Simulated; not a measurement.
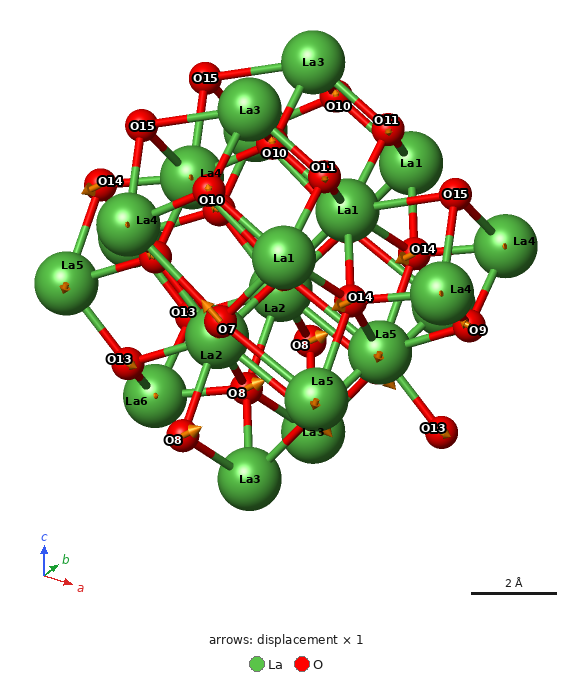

A relaxation of a crystal of La2O3 (built on the database structure type). The starting structure is drawn; orange arrows show the displacements (the part carried along by the change of the cell is left out), at their true length.

The picture is a ball-and-stick view of the atoms within 5.8 Å of the atom that moves most (axes of the conventional cell (2 times the calculation's cell) (origin shifted)), seen slightly off an axis. Lengths and directions refer to the drawn axes.

Computed with DFT, r2SCAN, plane waves, PAW. (plane-wave cutoff 500 eV; k-point mesh 6 × 6 × 4; occupations fermi dirac; smearing width 0.02 eV; no spin polarisation; cell and atoms relaxed; force threshold 0.005 eV/Å)

Question: What did the optimiser do to the structure, and how much energy did it gain?

Answer: After 10 accepted moves (14 points after the start) the energy has fallen by 11.2 meV per atom. Largest force component: 0.037 eV/Å at the start, 0.00019 eV/Å at the end. The pressure goes from −1.25 to 0.01 GPa. The line search rejected the trial steps at points 1, 8, 11 of the run, counted from 0. The SCF was repeated once at an unchanged geometry on a basis and grid sized afresh for the cell, which shifted the energy by 0.3 meV per atom at most. The largest moves relative to the cell, 0.71 Å, are those of O atoms. By element the largest moves are O 0.71 Å, La 0.29 Å. The volume changes by −3.3 %, with a 14.770 → 14.019 Å (−5.1 %), b 3.804 → 3.936 Å (+3.5 %), c 9.225 → 9.164 Å (−0.7 %), β 100.4° → 102.9°. Some distances before and after: La–O 3.704 → 2.726 Å, La–O 3.177 → 2.450 Å, La–O 2.951 → 3.675 Å, La–O 2.405 → 2.726 Å. New near contacts form: La–O (3.70 → 2.73 Å). Bond angles that change, for instance: La–O–La 157.8° → 180.0°, La–O–La 90.4° → 106.2°, La–O–La 91.1° → 106.2°. The space group (tolerance 0.01 Å) goes from C2/m (No. 12) to P-3m1 (No. 164). The run took 82 s on 1 × NVIDIA H100 80GB HBM3 with 2 threads of AMD EPYC 7R13 Processor (Zen 3) (shared host), peak memory 1.4 GiB.
